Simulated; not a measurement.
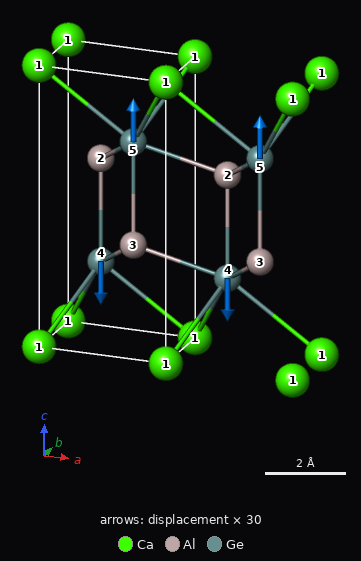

This is a relaxation of solid CaAl$_{2}$Ge$_{2}$ (set up in P-3m1). The starting structure is drawn; blue arrows show the displacements (the part carried along by the change of the cell is left out), magnified 30 times.

The picture is a ball-and-stick view of the cell of the calculation, repeated 2 × 1 × 1 with one cell outlined, seen slightly off an axis.

All numbers below come from DFT PBEsol, scalar-relativistic, plane waves, PAW. Set-up: plane-wave cutoff 420 eV; k-point mesh 12 × 12 × 6; occupations gaussian; smearing width 0.1 eV; no spin polarisation; cell and atoms relaxed; force threshold 0.005 eV/Å; at most 80 steps.

**Atoms of which element are displaced furthest, and by how much?**

Germanium: up to 0.037 Å, against 0.002 Å for aluminium.

**Describe the change and its energy.**

The largest moves relative to the cell, 0.037 Å, are those of Ge4 and Ge5. Ge5 goes along +c. By element the largest moves are Ge 0.037 Å, Al 0.002 Å. Ca stays in place. Cell: a = b 4.176 → 4.165 Å (−0.3 %), c 7.177 → 7.037 Å (−1.9 %). Volume −2.5 %. Near-neighbour distances that change, for instance: Ca1–Ge4 3.058 → 3.008 Å, Al2–Ge4 2.635 → 2.623 Å. The space group stays P-3m1 (No. 164). After 2 accepted moves (3 points after the start) the energy has fallen by 18.5 meV per cell of the calculation. The largest force component goes from 0.15 to 0.0046 eV/Å. Pressure: −1.12 GPa at the start and −0.01 GPa at the end. The SCF was repeated once at an unchanged geometry on a basis and grid sized afresh for the cell, which shifted the energy by 0.4 meV per cell of the calculation at most. The run took 70 s on 1 thread of Arm Neoverse V2, on a shared host, peak memory 0.52 GiB.
